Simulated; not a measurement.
## Energy of MgO2 along a shift of atoms along one path

System: MgO2 (3 atoms in the cell).
Method: DFT PBEsol, scalar-relativistic, plane waves, PAW, no spin polarisation.

The 8 runs differ only in the geometry, by a shift of atoms along one path in a fixed cell. The shift s is measured from run 5: O2 moves along the Cartesian direction (0.00, 1.00, 0.00), and O3 with it in fixed proportion. The structure derives from a Materials Project entry.

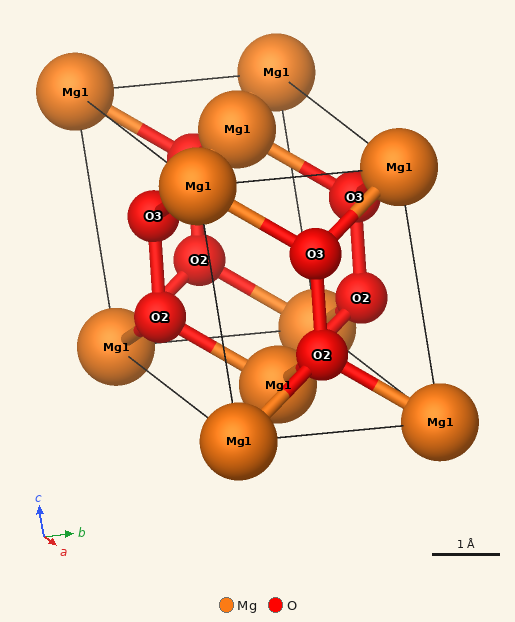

Figure 1. The structure of run 5 (ball-and-stick view of the cell 2 times as large as that of the calculation, set on its symmetry axes, seen slightly off an axis; atoms are numbered from 1 in the order of the input). An atom can appear more than once, as a periodic image.

### Input of run 5
```yaml
crystal:
  lattice:
    - [1.604761016, 0.9265092046, 3.4939788749]
    - [-1.604761016, 0.9265092046, 3.4939788749]
    - [0.0, -1.8530184092, 3.4939788749]
  atoms:
    - { symbol: Mg, position: [0.0, 0.0, 0.0] }
    - { symbol: O, position: [0.4557690023, 0.4557690023, 0.3748199954] }
    - { symbol: O, position: [0.5442309977, 0.5442309977, 0.6251800046] }
basis:
  ecutwfc: 420
kpoints:
  mp_grid: { grid: [12, 12, 12] }
hamiltonian:
  xc: pbesol
scf:
  occupations: { method: gaussian, width: 0.05 }
output:
  forces: true
  stress: true
  eigenvalues: true
```

Command:
```bash
dft run input.yaml --threads 2 --pin off --max-ram 5120MiB --backend cpu --events-out ev --progress --plain --runs-dir out
```

Lattice vectors (Å) and fractional positions of run 5:
```
   1.604761    0.926509    3.493979
  -1.604761    0.926509    3.493979
   0.000000   -1.853018    3.493979
Mg  0.000000  0.000000  0.000000
O   0.455769  0.455769  0.374820
O   0.544231  0.544231  0.625180
```

Run 3 differs from it as follows:
```diff
-    - { symbol: O, position: [0.4557690023, 0.4557690023, 0.3748199954] }
-    - { symbol: O, position: [0.5442309977, 0.5442309977, 0.6251800046] }
+    - { symbol: O, position: [0.4018029977, 0.4018029977, 0.4827520046] }
+    - { symbol: O, position: [0.5981970023, 0.5981970023, 0.5172479954] }
```

### Results, with one run withheld

| run | shift s of O2 (Å) | free energy per atom, from the lowest run given (meV) | pressure (GPa) | gap on the mesh (eV) | force along the path (eV/Å) |
| --- | --- | --- | --- | --- | --- |
| 1 | −0.4500 | 285.18 | −2.88 | 1.04 | 7.264 |
| 2 | −0.3750 | 136.32 | −4.65 | 1.38 | 4.705 |
| 3 | −0.3000 | ? | ? | ? | ? |
| 4 | −0.0750 | 0.00 | −5.04 | 2.07 | −0.788 |
| 5 | 0.0000 | 30.25 | −5.57 | 1.93 | −1.670 |
| 6 | 0.0750 | 85.57 | −6.03 | 1.78 | −2.792 |
| 7 | 0.1125 | 124.30 | −6.09 | 1.54 | −3.405 |
| 8 | 0.1500 | 170.64 | −5.98 | 1.20 | −4.003 |

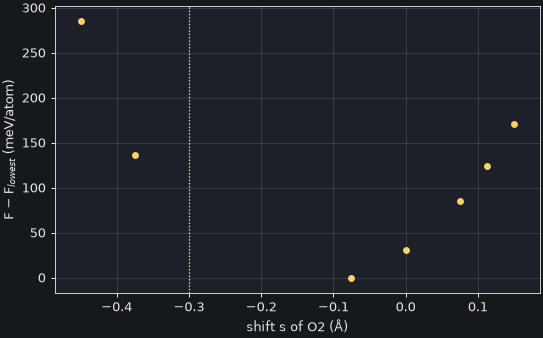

Figure 2. Free energy per atom of the runs given; the dotted line marks run 3.

What should run 3 give?

A cubic polynomial in the coordinate, fitted to the 7 runs given, misses them by at most 7.35 meV per atom. With x = s + 0.0804, it reads F = −9.2968 + 347.76 x + 2277.1 x² − 2160.3 x³ (meV per atom). At run 3 it gives 47.02 meV per atom, and the run itself gives 46.22. The slope of the fit gives a force −dF/ds of 2.895 eV/Å along the path (summed over the atoms that move), and the printed forces give 2.590 eV/Å. The fit has its minimum at s = −0.1499 Å. The gap on the mesh lies between 1.04 eV (run 1) and 2.07 eV (run 4); run 3 has 1.72 eV. These are gaps of this functional on this mesh, which can miss the band edges; they aren't the measured gap.

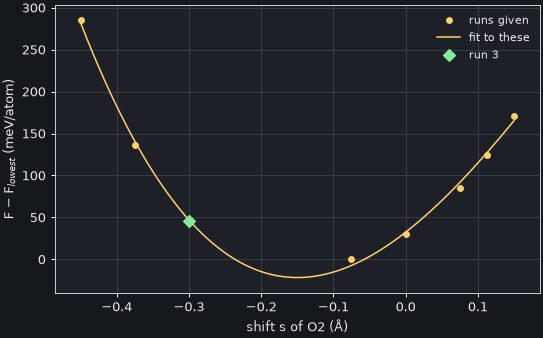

Figure 3. The fit and the withheld run.

### Output, shortened to warnings, some set-up lines, iterations and results (run 3)
```
Basis set: ecut = 420 eV, 617 PW (Γ), exchange–correlation on 54×54×54 points (8 copies of the dense FFT grid, shifted against one another)
Symmetry: 4 space group operations
k-points: 476 of 1728
Initial density: superposition of atomic densities (neutral atoms: chi_scale 0, normalization atom), corrected by the library's trained network
[...]
SCF iter   1: F=—  HF=-3033.487206 eV  |F-HF|=—  |Δ(HF+E_count)|=         —  Δρ=1.31e-2  dr2=4.59e-2  ethr=1.77e-3  ⟨swp⟩=5.3  Hψ=38090  notcnv=0
SCF iter   2: F=—  HF=-3033.474706 eV  |F-HF|=—  |Δ(HF+E_count)|=   1.25e-2  Δρ=4.95e-3  dr2=4.10e-3  ethr=2.08e-4  ⟨swp⟩=2.0  Hψ=15295  notcnv=0
SCF iter   3: F=—  HF=-3033.473467 eV  |F-HF|=—  |Δ(HF+E_count)|=   1.24e-3  Δρ=1.30e-3  dr2=1.53e-4  ethr=1.86e-5  ⟨swp⟩=2.0  Hψ=11302  notcnv=0
SCF iter   4: F=—  HF=-3033.473581 eV  |F-HF|=—  |Δ(HF+E_count)|=   1.14e-4  Δρ=1.70e-4  dr2=2.80e-6  ethr=6.97e-7  ⟨swp⟩=2.2  Hψ=11517  notcnv=0
SCF iter   5: F=—  HF=-3033.473585 eV  |F-HF|=—  |Δ(HF+E_count)|=   4.13e-6  Δρ=2.03e-5  dr2=6.31e-8  ethr=1.27e-8  ⟨swp⟩=2.1  Hψ=10013  notcnv=0
SCF iter   6: F=-3033.473585 eV  HF=-3033.473585 eV  |F-HF|=2.66e-9  |Δ(HF+E_count)|=   9.12e-9  Δρ=4.52e-6  dr2=3.12e-9  ethr=2.87e-10  ⟨swp⟩=2.7  Hψ=26065  notcnv=0
SCF 1 converged in 6 iterations: F = -3033.473585 eV  dr2 = 3.12e-9
SCF converged after 6 iterations
Free energy (F): -3033.473585 eV
Harris-Foulkes:  -3033.473585 eV  (|F-HF|=2.66e-9)
Internal energy: -3033.473585 eV  (E = F + TS)
E sigma→0 (E₀):  -3033.473585 eV
Fermi energy:    7.289090 eV
--- Per-component energies (eV) ---
  E_band       = -355.299147
  E_kinetic    = 424.097719
  E_local      = -2139.149028  (includes V_loc(G=0)·N_el)
  E_nonlocal   = 192.664402
  E_hartree    = 743.597113
  E_xc         = -174.221717
  E_vxc        = -223.949188  (∫ρ·V_xc dr)
  E_paw        = -584.560307  (= ΣΔE_a)
  E_vpaw       = -96.162676  (= ΣTr[D̂ρ^β])
  E_aug_tail   = 0.004814  (compensation charges beyond the density's cutoff)
  E_ewald      = -1496.036021
  E_core_change = 0.129438  (= ΣΔE_core)
  E_smearing   = -0.000000  (= −TS)
  E_closure    = 0.000000  (closes the sum)
  Σ components = -3033.473585   (vs F -3033.473585, Δ=0.00e0)
--- Forces (eV/Å), atoms counted from 1 ---
  atom   1  Mg     0.00000000     0.00000000    -0.00000000
  atom   2  O      0.00000000     1.29490249     0.95501918
  atom   3  O     -0.00000000    -1.29490249    -0.95501918
  max |Σ_I F_I| component: 3.94e-30 eV/Å
--- Stress (GPa, compression-positive) ---
       -7.676610       0.000000       0.000000
        0.000000       3.091821       4.165260
        0.000000       4.165264     -10.815067
  P = ⅓ Tr σ = -5.1333 GPa (-51.333 kbar)
```

Timing: 8 timed runs behind this (PBEsol single point; inputs of 3 atoms) took 4.4 to 4.7 s of wall time each (median 4.6 s), on 2 threads of Intel Xeon Platinum 8259CL (Skylake/Cascade Lake). The hosts were shared with other jobs. The program was a development build.
